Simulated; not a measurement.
# Single-point calculation of ZrS (part 1 of 2)

The run: single-point calculation of ZrS (slab, 20 atoms in the cell). Method and program: DFT PBEsol, scalar-relativistic, plane waves, PAW, no spin polarisation.

The structure derives from an entry of the Crystallography Open Database. It belongs to a series of runs on one base structure; here: (2 1 0) slab cut from the bulk. Figures and captions count atoms from 1; the log counts them from 0 in places.

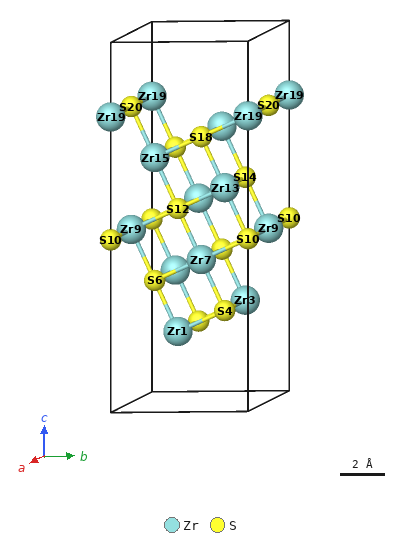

**Figure 1.** The structure (ball-and-stick view of the cell of the calculation, with the vacuum cut short, seen slightly off an axis; atoms are numbered from 1 in the order of the input). An atom can appear more than once, as a periodic image.

The input
```yaml
crystal:
  lattice:
    - [5.1661507006, 0.0, 0.0]
    - [-2.5830753503, 5.7759320743, 0.0]
    - [0.0, 0.0, 25.3966777337]
  atoms:
    - { symbol: Zr, position: [0.7, 0.4, 0.295314217] }
    - { symbol: S, position: [0.2, 0.4, 0.295314217] }
    - { symbol: Zr, position: [0.4, 0.8, 0.3407999466] }
    - { symbol: S, position: [0.9, 0.8, 0.3407999466] }
    - { symbol: Zr, position: [0.1, 0.2, 0.3862856761] }
    - { symbol: S, position: [0.6, 0.2, 0.3862856761] }
    - { symbol: Zr, position: [0.8, 0.6, 0.4317714057] }
    - { symbol: S, position: [0.3, 0.6, 0.4317714057] }
    - { symbol: Zr, position: [0.5, 0.0, 0.4772571352] }
    - { symbol: S, position: [0.0, 0.0, 0.4772571352] }
    - { symbol: Zr, position: [0.2, 0.4, 0.5227428648] }
    - { symbol: S, position: [0.7, 0.4, 0.5227428648] }
    - { symbol: Zr, position: [0.9, 0.8, 0.5682285943] }
    - { symbol: S, position: [0.4, 0.8, 0.5682285943] }
    - { symbol: Zr, position: [0.6, 0.2, 0.6137143239] }
    - { symbol: S, position: [0.1, 0.2, 0.6137143239] }
    - { symbol: Zr, position: [0.3, 0.6, 0.6592000534] }
    - { symbol: S, position: [0.8, 0.6, 0.6592000534] }
    - { symbol: Zr, position: [0.0, 0.0, 0.704685783] }
    - { symbol: S, position: [0.5, 0.0, 0.704685783] }
basis:
  ecutwfc: 420
kpoints:
  mp_grid: { grid: [8, 6, 1] }
hamiltonian:
  xc: pbesol
scf:
  occupations: { method: gaussian, width: 0.1 }
output:
  forces: true
  stress: true
  eigenvalues: true
  write_density: true
  write_potential: true
  elf: true
  volumetric_format: npy
efield:
  axis: 3
  dipole_correction: true
  ramp_width: 0.04
```

Run on 2 threads of Arm Neoverse V1, 24 GiB of memory available, shared host.

Launched with:
```bash
dft run input.yaml --threads 2 --pin off --max-ram 5120MiB --backend cpu --events-out ev --progress --plain --runs-dir out
```

What the program printed
```
Warning: crystal.symmetry: narrowed to the stabiliser of the k-point mesh — unitary ops 2 → 1; excluded 1 operation that carries a point of the 8×6×1 mesh (shift [0, 0, 0]) off the mesh (the run samples exactly the mesh kpoints.mp_grid names, as under crystal.symmetry.detect: false, and its converged state has the mesh's symmetry, not the crystal's; ε∞, the Born charges and the force constants of a linear response (`dielectric:` by the response, `phonons.method: dfpt`) are averaged over those of the crystal's operations that the state keeps within a tolerance, where `mesh_tensors`, `unaveraged_element` or `gamma_mean_max_change_ev_ang2` stands beside them; a row that `dielectric.field_direction` solves alone is averaged likewise, with nothing beside; a Γ-centred mesh of equal divisions is mapped onto itself by every operation and keeps the whole group, as does a half-shifted one under kpoints.further_shifts: images)
Engine: dft, aarch64-unknown-linux-gnu
Pseudopotentials: kind: paw
Pseudopotential: Zr, paw, valence charge 12, recommended cutoff 420 eV (normal), Zr.paw
Pseudopotential: S, paw, valence charge 6, recommended cutoff 420 eV (normal), S.paw
Functional definition: PBEsol
  exchange = pbesol_x
  correlation = pbesol_c
Crystal: 20 atoms, lattice volume = 757.820 Å³
Basis set: ecut = 420 eV, 14859 PW (Γ), exchange–correlation on 72×90×360 points (8 copies of the dense FFT grid, shifted against one another)
Bands: 110, of which v1, the nominal top of the filled ones, is band 90 counted from 1 (89 counted from 0)
Symmetry: 1 space group operations
k-points: 26 of 48 (time reversal used)
Non-local potential: Zr, projectors of the file, l = 0: 3, l = 1: 2, l = 2: 2, l = 3: 2
Non-local potential: S, projectors of the file, l = 0: 2, l = 1: 2, l = 2: 2
PAW form: soft (Blöchl's): semilocal exchange-correlation on the pseudo side does not see the compensation charge
PAW frozen core: Zr, regenerated for the run's functional, and the local potential with it (the file was generated under x = pbe(κ = 0.804, μ = 0.2195149727645171), c = pbe(β = 0.06672455060314922))
PAW frozen core: S, regenerated for the run's functional, and the local potential with it (the file was generated under x = pbe(κ = 0.804, μ = 0.2195149727645171), c = pbe(β = 0.06672455060314922))
PAW one-centre angular grid: Zr, 590 points (default); XC on 64 Gauss nodes
PAW one-centre angular grid: S, 110 points (default); XC on 64 Gauss nodes
Initial density: superposition of atomic densities (neutral atoms: chi_scale 0, normalization atom), corrected by the library's trained network
Initial wavefunctions: pseudopotential atomic-orbital guess
Functional: x = pbesol(κ = 0.804, μ = 0.12345679012345678), c = pbesol(β = 0.046)
SCF iter   1: F=—  HF=-50161.485447 eV  |F-HF|=—  |Δ(HF+E_count)|=         —  Δρ=6.93e-3  dr2=5.38e0  ethr=1.77e-3  p=-0.000 e·Å  D=-2.78e-14 V/Å  ΔV_dip=0.00 eV  dr2_dipole=4.19e-7  V_vac-E_F(+/−)=3.39/3.39 eV  ⟨swp⟩=8.4  Hψ=13022  notcnv=0
efield: sawtooth ramp at fractional position 0.9800 (placed from the atoms, in the widest stretch of the axis that holds none; the zero of the levels goes with the place), width 0.0400; the density the first Hamiltonian is built on has a dipole p = -0.000 e·Å; the dipole correction subtracts the counter field D = -2.78e-14 V/Å, which shifts the + side's vacuum level by +0.00 eV against the − side's; the planar-averaged density in the ramp window peaks in size at 1.3e-5 e/Å³
preconditioner: auto → LDOS  [metal: Δε(μ)=0.005 eV  Ē_g=7.476 eV  σ=0.100 eV  W_gap=0.03  n_scr=118 (ndim 8)  ℏωp=13.5 eV  f_vac=0.471  D(μ)=15.38/eV (n_scr^D=84)  β→1.0]
SCF iter   2: F=—  HF=-50161.292246 eV  |F-HF|=—  |Δ(HF+E_count)|=   1.93e-1  Δρ=1.96e-3  dr2=6.80e-2  ethr=1.77e-3  p=-0.000 e·Å  D=-6.40e-6 V/Å  ΔV_dip=0.00 eV  dr2_dipole=9.64e-7  V_vac-E_F(+/−)=3.23/3.23 eV  ⟨swp⟩=2.0  Hψ=3497  notcnv=0  defer=186
SCF iter   3: F=—  HF=-50161.292283 eV  |F-HF|=—  |Δ(HF+E_count)|=   3.72e-5  Δρ=7.49e-4  dr2=1.70e-2  ethr=3.78e-5  p=-0.000 e·Å  D=-5.37e-6 V/Å  ΔV_dip=0.00 eV  dr2_dipole=7.78e-8  V_vac-E_F(+/−)=3.24/3.24 eV  ⟨swp⟩=2.5  Hψ=4863  notcnv=0  defer=247
SCF iter   4: F=—  HF=-50161.290997 eV  |F-HF|=—  |Δ(HF+E_count)|=   1.29e-3  Δρ=1.79e-4  dr2=6.97e-4  ethr=9.47e-6  p=-0.000 e·Å  D=-1.32e-6 V/Å  ΔV_dip=0.00 eV  dr2_dipole=7.99e-9  V_vac-E_F(+/−)=3.22/3.22 eV  ⟨swp⟩=2.2  Hψ=3796  notcnv=0  defer=247
SCF iter   5: F=—  HF=-50161.291034 eV  |F-HF|=—  |Δ(HF+E_count)|=   3.65e-5  Δρ=8.88e-5  dr2=2.23e-4  ethr=3.87e-7  p=-0.000 e·Å  D=-6.50e-7 V/Å  ΔV_dip=0.00 eV  dr2_dipole=5.99e-10  V_vac-E_F(+/−)=3.22/3.22 eV  ⟨swp⟩=3.0  Hψ=4998  notcnv=0  defer=247
SCF iter   6: F=—  HF=-50161.291040 eV  |F-HF|=—  |Δ(HF+E_count)|=   5.95e-6  Δρ=3.97e-5  dr2=5.31e-5  ethr=1.24e-7  p=0.000 e·Å  D=2.87e-7 V/Å  ΔV_dip=-0.00 eV  dr2_dipole=6.19e-10  V_vac-E_F(+/−)=3.22/3.22 eV  ⟨swp⟩=2.5  Hψ=4591  notcnv=0  defer=247
SCF iter   7: F=—  HF=-50161.291037 eV  |F-HF|=—  |Δ(HF+E_count)|=   2.96e-6  Δρ=1.05e-5  dr2=2.43e-6  ethr=2.95e-8  p=0.000 e·Å  D=4.17e-8 V/Å  ΔV_dip=-0.00 eV  dr2_dipole=1.54e-11  V_vac-E_F(+/−)=3.21/3.21 eV  ⟨swp⟩=2.8  Hψ=4839  notcnv=0  defer=235
SCF iter   8: F=—  HF=-50161.291037 eV  |F-HF|=—  |Δ(HF+E_count)|=   4.78e-7  Δρ=3.63e-6  dr2=1.95e-7  ethr=1.35e-9  p=0.000 e·Å  D=4.02e-8 V/Å  ΔV_dip=-0.00 eV  dr2_dipole=2.92e-15  V_vac-E_F(+/−)=3.21/3.21 eV  ⟨swp⟩=2.2  Hψ=4751  notcnv=0  defer=235
SCF iter   9: F=-50161.291037 eV  HF=-50161.291037 eV  |F-HF|=1.80e-8  |Δ(HF+E_count)|=   3.50e-8  Δρ=1.30e-6  dr2=3.88e-8  ethr=5.56e-11  p=-0.000 e·Å  D=-3.85e-9 V/Å  ΔV_dip=0.00 eV  dr2_dipole=2.44e-12  V_vac-E_F(+/−)=3.21/3.21 eV  ⟨swp⟩=24.5  Hψ=26080  notcnv=0
SCF 1 converged in 9 iterations: F = -50161.291037 eV  dr2 = 3.88e-8
  greatest PAW one-centre occupation: 0.996 electrons in one spin orbital (limit 2), on the Zr atom at site 0 (counted from 0), in its partial waves of l = 0
```

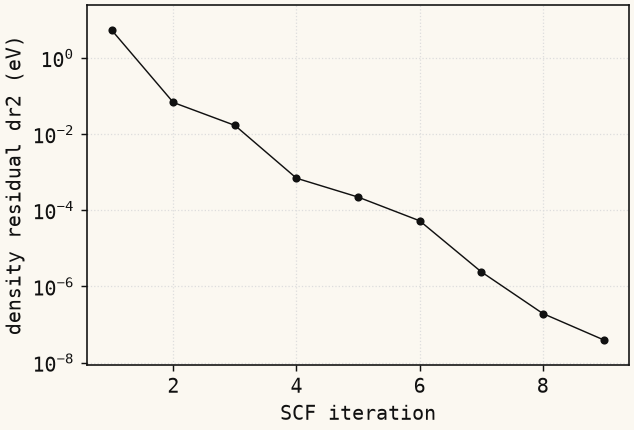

**Figure 2.** Convergence of the self-consistent field: density residual dr2 against the SCF iteration. The residual falls at every step.

```
WARN: The output density's exchange-correlation potential varies sharply where the density is thin. Do not read a vacuum level from v_tot or v_xc, or from such a field of the output density. On a cell that repeats whose density bears no net charge and no dipole along the vacuum's axis use v_es (v_loc + v_h of the components); under efield.dipole_correction with no amplitude use v_es + v_field, which holds any external_charges[].barrier, or the levels of the report's work_function block, which leave it out; under a non-zero efield.amplitude the vacuum is tilted and has no level; on a cell that repeats and bears such a dipole with no correction it is tilted too, and efield.dipole_correction with no amplitude gives each side of its ramp a level where efield: is served; in a cell that repeats whose density bears a net charge (total_charge, or a fill off its count) it is curved and has none; of a slab under crystal.periodic whose density bears no net charge use v_es, which has a level on each side, short of where the two are joined; of another it falls or rises all the way out and has none; of a slab beside external_charges read slab_vacuum_level instead, which it has where they leave it neutral. The grid or the basis barely resolves most such structure, and the values can differ between equally converged runs; as a rule a tighter scf.convergence.dr2_threshold does not remove it. Where the density itself ripples (under the LDA too) a higher basis.ecutwfc lessens it. The files hold the spikes' plane waves up to the density's cutoff. Files: v_tot_of_output_density and the like, and their columns of v_z.tsv (output.write_potential); v_xc_of_output_density and the like, and their columns of v_comp_z.tsv (output.write_potential_components). Measured: with its Gaussian average of σ = 0.25 Å subtracted twice, the exchange-correlation potential is over 0.1 eV at 5288 of the grid points where the equally averaged density (valence and model cores) is under 1e-3 e/Å³, and 1.05 eV at the most among them, at an averaged density of 1.8e-7 e/Å³. The input density's (outcome.potential() and, of a run that writes arrays, v_tot and v_xc) is over 0.1 eV, so measured, at 182 points of its own thin density, 0.252 eV at the most. See output.write_potential in the manual, Limitations
SCF converged after 9 iterations
Free energy (F): -50161.291037 eV
Harris-Foulkes:  -50161.291037 eV  (|F-HF|=1.80e-8)
Internal energy: -50161.209299 eV  (E = F + TS)
E sigma→0 (E₀):  -50161.250168 eV
Entropy (-TS):   -0.081739 eV (-4.087 meV/atom)
Fermi energy:    5.168319 eV
Dipole field:    D = 0.000001 V/Å  (p = 0.000005 e·Å, saw-weighted, corrected)
Work function:   Φ+ = 3.2137 eV   Φ− = 3.2137 eV
Levels:          The Fermi level and band energies are counted from a zero that moves with the ramp; work functions are not
--- Per-component energies (eV) ---
  E_band       = -2387.661684
  E_kinetic    = 4437.390166
  E_local      = -130140.771189  (includes V_loc(G=0)·N_el)
  E_nonlocal   = 1097.045473
  E_hartree    = 62942.213460
  E_xc         = -2582.310842
  E_vxc        = -2799.817759  (∫ρ·V_xc dr)
  E_paw        = -34844.014520  (= ΣΔE_a)
  E_vpaw       = -865.889450  (= ΣTr[D̂ρ^β])
  E_aug_tail   = 0.000263  (compensation charges beyond the density's cutoff)
  E_efield     = 0.000000  (sawtooth field / dipole correction)
  E_vefield    = 0.000000  (∫n·V_field dr)
  E_ewald      = 48926.961193
  E_core_change = 2.276697  (= ΣΔE_core)
  E_smearing   = -0.081739  (= −TS)
  E_closure    = -0.000000  (closes the sum)
  Σ components = -50161.291037   (vs F -50161.291037, Δ=0.00e0)
--- Forces (eV/Å), atoms counted from 1 ---
  atom   1  Zr    -0.00302655     0.26600363     2.76786545
  atom   2  S      0.00532704    -0.24603122    -1.45053116
  atom   3  Zr     0.00480798    -0.39037080     1.23128094
  atom   4  S     -0.01163800     0.05889959    -1.15625626
  atom   5  Zr     0.00373541     0.06571413     0.03585617
  atom   6  S     -0.00962644     0.26893880    -0.80815138
  atom   7  Zr    -0.01547831    -0.07658120    -0.25375659
  atom   8  S      0.01716169     0.12871067    -0.49408803
  atom   9  Zr    -0.00753784    -0.12521626     0.04382419
  atom  10  S      0.01049148    -0.01533775    -0.03639915
  atom  11  Zr     0.00754194     0.12521430    -0.04382380
  atom  12  S     -0.01049448     0.01533670     0.03640027
  atom  13  Zr     0.01547200     0.07658423     0.25375593
  atom  14  S     -0.01715713    -0.12870861     0.49408767
  atom  15  Zr    -0.00373413    -0.06571597    -0.03585823
  atom  16  S      0.00962571    -0.26894017     0.80815043
  atom  17  Zr    -0.00480718     0.39037268    -1.23127925
  atom  18  S      0.01163843    -0.05889839     1.15625747
  atom  19  Zr     0.00302388    -0.26600529    -2.76786632
  atom  20  S     -0.00532408     0.24603023     1.45053072
  max |Σ_I F_I| component: 1.42e-6 eV/Å
--- Stress (GPa, compression-positive) ---
       -2.551005      -0.027194       0.011859
       -0.027194      -1.676447       0.110328
        0.011859       0.110328      -1.534683
  P = ⅓ Tr σ = -1.9207 GPa (-19.207 kbar)
--- Band table (eV; the first three rows and the last of 26) ---
```

The PBEsol single point behind this (20 atoms in its input) took 4.2 min (wall time) on 2 threads of Arm Neoverse V1. The machine was shared with other jobs. The program was a development build.
